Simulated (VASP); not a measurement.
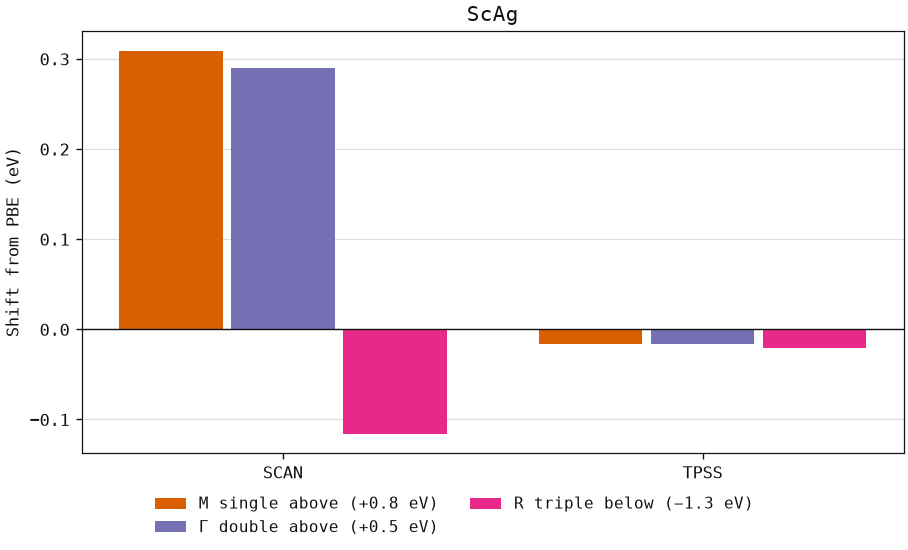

Levels near the Fermi level of CsCl-type ScAg, space group Pm-3m (No. 221), 2 atoms in the cell (cubic a = 3.412 Å), a metal, by three methods on one cell, as shifts from PBE. Each level is counted from the Fermi level of its run and named by k point, degeneracy (spin aside) and side; the legend gives its PBE energy.

### Which method departs most from PBE, and how?

SCAN: it moves M single above by +0.31 eV, Γ double above by +0.29 eV and R triple below by −0.12 eV. At these levels the other method stays within 0.02 eV of PBE.

| method | M single above (eV) | Γ double above (eV) | R triple below (eV) |
| --- | --- | --- | --- |
| PBE | 0.80 | 0.45 | −1.30 |
| SCAN | 1.10 | 0.74 | −1.42 |
| TPSS | 0.78 | 0.44 | −1.32 |

Settings. PBE: VASP PAW PBE potentials, release 64 (Ag, Sc_sv), 8×8×8 k mesh, 520 eV cutoff, Fermi-Dirac smearing of 0.05 eV (VASP 6.6.1). SCAN: SCAN with D3(BJ) dispersion, VASP PAW PBE potentials, release 64 (Ag, Sc_sv), 8×8×8 k mesh, 520 eV cutoff, Methfessel-Paxton smearing of 0.1 eV (VASP). TPSS: TPSS with D3 dispersion, VASP PAW PBE potentials, release 64 (Ag, Sc_sv), 8×8×8 k mesh, 520 eV cutoff, Methfessel-Paxton smearing of 0.1 eV (VASP). No run carries moments or holds spin-orbit coupling.

SCAN and TPSS: the PAW data sets were made with another functional. The meshes or smearings differ, which moves the Fermi levels by some hundredths of an eV or more.

Run times: 3 timed runs behind this (inputs of 2 atoms) needed 11 s to 4.5 min of wall time each, on one MPI rank of AMD EPYC 9R45 (Zen 5) or Intel Xeon Platinum 8488C (Sapphire Rapids). Of these: PBE single point, 11 s; SCAN+D3(BJ) band structure, 3.7 min. Launch command: `mpirun -np 1 vasp_std > vasp.out`. The times give a sense of scale, and aren't a controlled comparison. The hosts were shared with other jobs.
